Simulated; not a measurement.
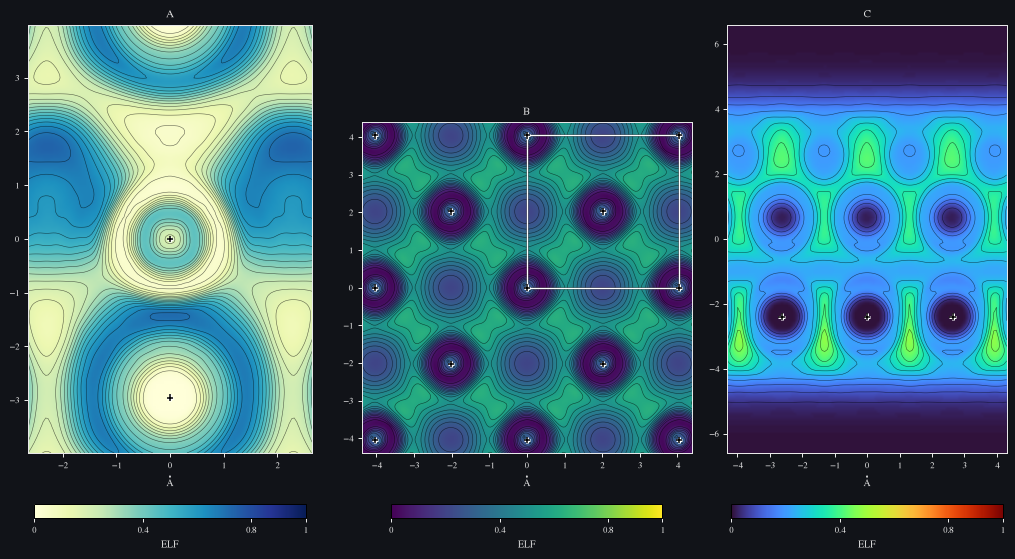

The ELF of 3 systems, each on a plane through atoms (crosses mark nuclei in the plane).

Method: DFT PBE, scalar-relativistic, plane waves, PAW.

System 1: Mg3Sb2, the (100) plane of the conventional cell. Space group P-3m1.

System 2: Zn (slab), the (010) plane of the calculation cell, a cut from vacuum to vacuum. 

```xyz
6
Lattice="2.6333 0.0000 0.0000 -1.3167 5.5942 0.0000 0.0000 0.0000 19.5119" Properties=species:S:1:pos:R:3 pbc="T T T"
Zn    1.3214    1.7962    7.3611
Zn    1.3228    5.3602    8.2262
Zn    0.0039    3.3104    9.0990
Zn    1.3128    1.3380   10.4129
Zn    1.3106    4.8823   11.2857
Zn   -0.0047    2.8522   12.1510
```

System 3: Al, the (100) plane of the conventional cell. Space group Fm-3m; computed without spin polarisation.

Match each panel to its system.

Answer. Panel A is system 1, Mg3Sb2: the plane holds Mg and Sb. Mg–Sb (2.96 Å): the ELF peaks at about 0.70 in the valence shell of Sb, 1.5 Å from its nucleus, and is about 0.70 at the midpoint. Panel B is system 3, Al: the plane holds Al. Al–Al (2.86 Å): the ELF peaks at about 0.65 between the atoms. Panel C is system 2, Zn: the plane holds Zn. Zn–Zn (2.63 Å): the ELF is about 0.40 at the midpoint.

Wall-clock times: PBE cell relaxation (2 runs), 4.7 to 38 s each on 1 to 2 threads; PBE relaxation (6 atoms), 13 min on one thread. They ran on Arm Neoverse V1 or Arm Neoverse V2. The times give a sense of scale, and aren't a controlled comparison. The hosts were shared, and the program was a development build.
